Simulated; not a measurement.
A series of calculations on PbS and related structures

### Relaxation

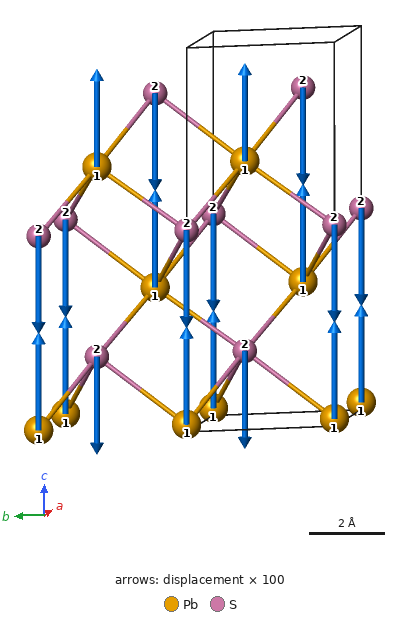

A relaxation of a crystal of PbS (set up in R3m). The starting structure is drawn; blue arrows show the displacements (the part carried along by the change of the cell is left out), 100 times their true length.

A ball-and-stick model of the conventional cell (3 times the calculation's cell), repeated 1 × 2 × 1 with one cell outlined, seen from a free direction. Lengths and directions refer to the drawn axes.

Level of theory: DFT PBE+D3(BJ), scalar-relativistic, plane waves, PAW.

Input file:
```yaml
crystal:
  lattice:
    - [2.1126617058, 1.2197458045, 3.4519162518]
    - [-2.1126617058, 1.2197458045, 3.4519162518]
    - [0.0, -2.4394916091, 3.4519162518]
  atoms:
    - { symbol: Pb, position: [0.98056578, 0.98056578, 0.98056578] }
    - { symbol: S, position: [0.47503555, 0.47503555, 0.47503555] }
basis:
  ecutwfc: 420
kpoints:
  mp_grid: { grid: [12, 12, 12] }
hamiltonian:
  xc: pbe
  dispersion: d3bj
scf:
  occupations: { method: gaussian, width: 0.02 }
output:
  forces: true
  stress: true
  eigenvalues: true
relax:
  adjacent_minimum: "off"
  f_tol: 0.005
  max_steps: 80
  cell: { stress_tol: 0.05 }
```

Launched with:
```bash
dft run input.yaml --threads 4 --pin off --max-ram 9216MiB --backend cpu --events-out ev --progress --plain --runs-dir out
```

What did the optimiser do to the structure, and how much energy did it gain?

Answer. The energy falls by 2.4 meV per atom in 3 accepted moves (4 points after the start). Largest force component: 0.02 eV/Å at the start, 0.0021 eV/Å at the end. Pressure: −1.12 GPa at the start and 0.00 GPa at the end. At 1 point the geometry stayed and the basis and grid were re-selected for the new cell (energy shift of 0.1 meV per atom at most each time). The largest moves relative to the cell, 0.026 Å, are those of Pb1 and S2. Pb1 goes along +c. Largest moves by element: Pb 0.026 Å, S 0.026 Å. The volume changes by −2.1 %, with a = b 4.225 → 4.195 Å (−0.7 %), c 10.356 → 10.284 Å (−0.7 %). Near-neighbour distances that change, for instance: Pb1–S2 3.022 → 2.969 Å, Pb1–S2 (another image) 2.956 → 2.965 Å. The space group (tolerance 0.01 Å) goes from R3m (No. 160) to Fm-3m (No. 225).

### Relaxation

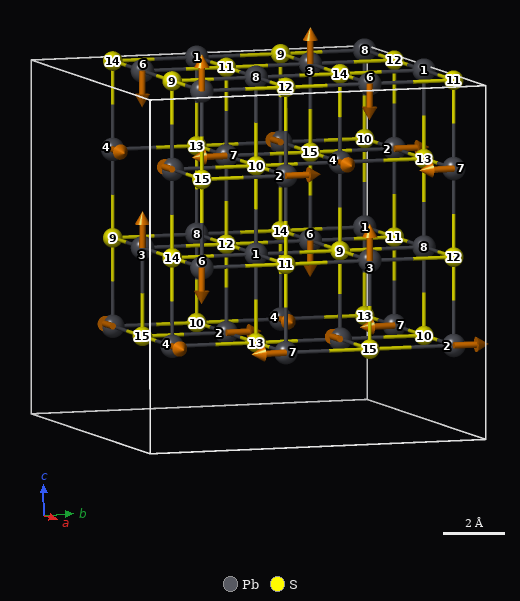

This is a relaxation of a defect cell of composition Pb₈S₇. The starting structure is drawn; orange arrows show the displacements, 20 times their true length.

The picture is a ball-and-stick view of the conventional cell (4 times the calculation's cell), seen slightly off an axis. Lengths and directions refer to the drawn axes.

Case: S vacancy, atoms relaxed.

All numbers below come from an electronic-structure code, DFT PBE+D3(BJ), scalar-relativistic, plane waves, PAW.

Input file:
```yaml
crystal:
  lattice:
    - [8.3902637511, 0.0, 0.0]
    - [4.1951318755, 7.2661815529, 0.0]
    - [4.1951318755, 2.4220605176, 6.855971249]
  atoms:
    - { symbol: Pb, position: [0.5110053829, 0.5110053829, 0.4669838512] }
    - { symbol: Pb, position: [0.0110053829, 0.5110053829, 0.4669838512] }
    - { symbol: Pb, position: [0.5110053829, 0.0110053829, 0.4669838512] }
    - { symbol: Pb, position: [0.5110053829, 0.5110053829, 0.9669838512] }
    - { symbol: Pb, position: [0.0110053829, 0.0110053829, 0.4669838512] }
    - { symbol: Pb, position: [0.0110053829, 0.5110053829, 0.9669838512] }
    - { symbol: Pb, position: [0.5110053829, 0.0110053829, 0.9669838512] }
    - { symbol: Pb, position: [0.0110053829, 0.0110053829, 0.9669838512] }
    - { symbol: S, position: [0.2611939521, 0.7611939521, 0.7164181438] }
    - { symbol: S, position: [0.7611939521, 0.2611939521, 0.7164181438] }
    - { symbol: S, position: [0.7611939521, 0.7611939521, 0.2164181438] }
    - { symbol: S, position: [0.2611939521, 0.2611939521, 0.7164181438] }
    - { symbol: S, position: [0.2611939521, 0.7611939521, 0.2164181438] }
    - { symbol: S, position: [0.7611939521, 0.2611939521, 0.2164181438] }
    - { symbol: S, position: [0.2611939521, 0.2611939521, 0.2164181438] }
basis:
  ecutwfc: 420
kpoints:
  mp_grid: { grid: [6, 6, 4] }
hamiltonian:
  xc: pbe
  dispersion: d3bj
scf:
  occupations: { method: gaussian, width: 0.05 }
output:
  forces: true
  stress: true
  eigenvalues: true
  write_density: true
  write_potential: true
  elf: true
  volumetric_format: npy
relax:
  adjacent_minimum: "off"
  f_tol: 0.02
  max_steps: 50
```

Run as
```bash
dft run input.yaml --threads 4 --pin off --max-ram 9216MiB --backend cpu --events-out ev --progress --plain --runs-dir out
```

What did the optimiser do to the structure, and how much energy did it gain?

Answer. The largest moves, 0.062 Å, are those of Pb2, Pb3, Pb5, Pb6 and Pb7. Pb2 goes along +b. Largest moves by element: Pb 0.062 Å, S 0.001 Å. The cell doesn't change. Among the contacts that change: Pb4–S15 2.965 → 3.026 Å, Pb2–S15 2.969 → 3.031 Å. Among the angles between lasting bonds that change: Pb2–S11–Pb3 89.9° → 87.5°, Pb2–S11–Pb6 90.0° → 92.4°, S10–Pb7–S13 179.9° → 177.7°. The energy falls by 58.4 meV per cell of the calculation in 1 accepted move (2 points after the start). The largest force component goes from 0.26 to 0.0032 eV/Å. The line search rejected the trial step at point 1 of the run, counted from 0. The run took roughly 5 core-minutes on a shared host.

Limits of the set-up: the periodic images lie only 8.4 Å apart, so the values are limited by the cell's size.

### Path

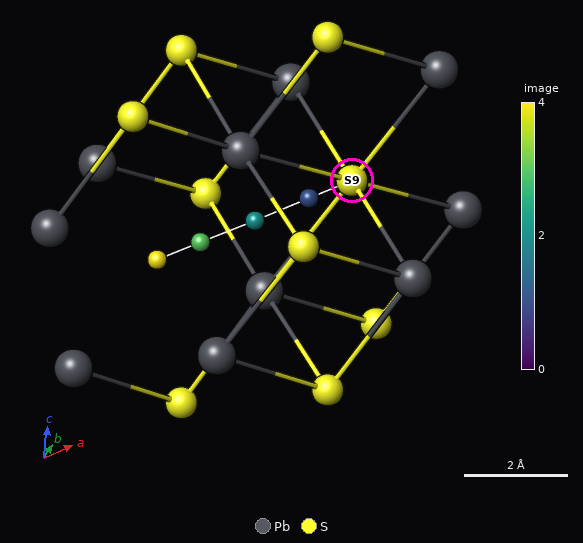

A nudged-elastic-band calculation for a defect cell of composition Pb8S7 with an S vacancy (15 atoms in the cell). Images are numbered from 0 (start) to 4 (end). The start is drawn whole; smaller spheres mark the moving atoms (S) in the later images, joined by lines and coloured by the number of the image. Style: ball-and-stick. Shown: the atoms within 5.1 Å of the middle of the path, slightly off an axis. The moving atom is ringed, with any periodic copies. Bonds to atoms that aren't drawn are left out.

Theory: DFT PBE+D3(BJ), scalar-relativistic, plane waves, PAW. Run with plane-wave cutoff 420 eV; k-point mesh 6 × 6 × 4; Gaussian smearing 0.05 eV; 3 movable images; no climbing image; force threshold 0.05 eV/Å; iteration limit 60.

Describe the path and its energy.

It is a vacancy jump: a nearby atom moves into the empty site and leaves its own site empty. An S atom travels furthest, 4.20 Å from end to end, along −a, on a straight line. At the highest image its nearest neighbour (Pb) is 2.59 Å away, against 2.97 Å at the start, and the surrounding atoms stand up to 0.54 Å off the mean of their end positions. The two ends have the same energy, and the highest point, image 2, lies 1.78 eV above the start. The band converged in 8 iterations. The largest component of the band force went from 9.6 to 0.029 eV/Å. No image climbed, so unless symmetry puts the highest image on the saddle point, the true maximum along this path can be higher.

Limits of the set-up: the periodic images lie only 8.4 Å apart, so the values are limited by the cell's size.
